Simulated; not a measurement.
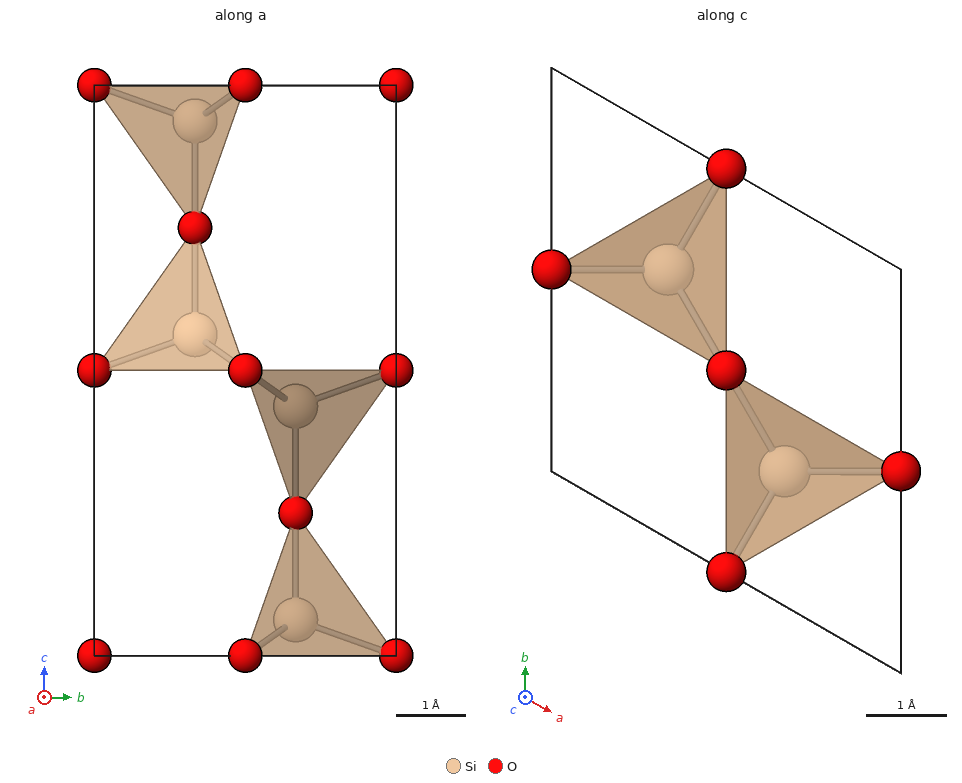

The crystal in a polyhedral representation, seen along the a axis and along the c axis. The wireframe shows the conventional unit cell.

SiO₂, space group P6_3/mmc (No. 194), a = 5.05 Å, b = 5.05 Å, c = 8.27 Å, α = 90.00°, β = 90.00°, γ = 120.00°.

Setup: DFT PBE, scalar-relativistic, plane waves, PAW; a 420 eV plane-wave basis, a 6×6×4 mesh of k-points, Gaussian smearing of 0.02 eV, no spin polarisation.

Question: Predict the gap.

Answer: An insulator at this level, with a gap of 5.66 eV on the k-mesh (the true edges may lie between mesh points, so the gap can be somewhat smaller).

The initial geometry was a structure as deposited in the Crystallography Open Database. The atoms were relaxed in a fixed cell with DFT PBE, scalar-relativistic, plane waves, PAW.

At this level of theory the cell isn't at rest (compressed, at 24 GPa), so its distances can differ from those at equilibrium, the more so the softer the solid.

The PBE relaxation behind this (12 atoms in its input) needed 21 s of wall time on 2 threads of Arm Neoverse V1. The command was `dft run input.yaml --threads 2 --pin off --max-ram 5120MiB --backend cpu --events-out ev --progress --plain --runs-dir out`. The host was shared, and the program was a development build.
